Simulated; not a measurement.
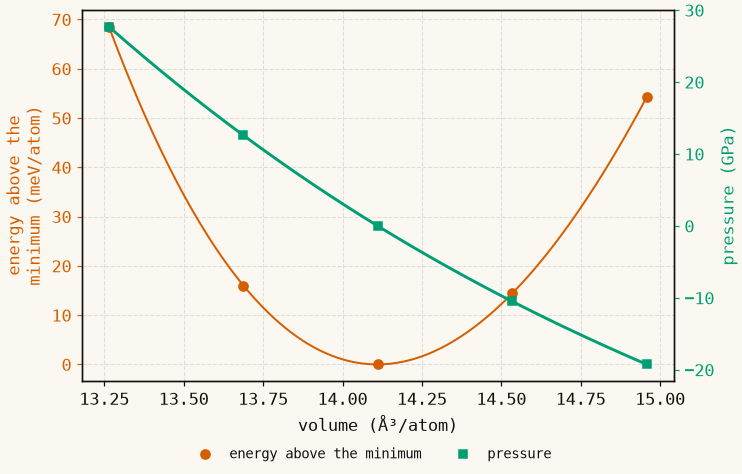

The figure shows the energy above the minimum and pressure against volume for Ir, space group P6_3/mmc (No. 194).

The given structure:
```
Ir
1.0
     2.71906    0.00000    0.00000
    -1.35953    2.35477    0.00000
     0.00000    0.00000    4.40793
Ir
2
Direct
  0.66667 0.33333 0.75000
  0.33333 0.66667 0.25000
```

Computed with an electronic-structure code: third-order Birch-Murnaghan fit to density functional energies at scaled volumes of the given relaxed cell, shape and atoms relaxed at each volume (as far as symmetry leaves them free); energies count from the fitted minimum; plane waves with PAW datasets, Γ-centred k mesh. Level: PBEsol, no spin polarisation.

- wave cutoff: 420 eV
- k mesh: 18×18×10
- occupations: Gaussian
- smearing width: 0.1 eV

> How stiff is the solid, and where is its volume at rest?

A third-order Birch–Murnaghan fit gives V0 = 14.11 Å³/atom, B0 = 383 GPa and B′ = 5.0.

> How does the pressure vary with volume?

It falls from 27.68 GPa at volume 13.265 Å³/atom to −19.26 GPa at 14.958 Å³/atom, and changes sign near 14.11 Å³/atom.

The computed values:

```
volume (Å³/atom)  energy above the minimum (meV/atom)  pressure (GPa)
          13.265                                 68.5           27.68
          13.688                                 16.0           12.59
          14.111                                  0.0           -0.01
          14.535                                 14.4          -10.51
          14.958                                 54.3          -19.26
```

Wall-clock times with 2 atoms in the input, where recorded: PBEsol cell relaxation, 33 s on one thread of Intel Xeon Platinum 8488C (Sapphire Rapids); PBEsol fixed-volume relaxation (4 runs), 45 to 61 s each on one thread of Intel Xeon at 2.5 GHz (Skylake/Cascade Lake). Each time covers all that its run computed. The hosts were shared with other jobs. The program was a development build.
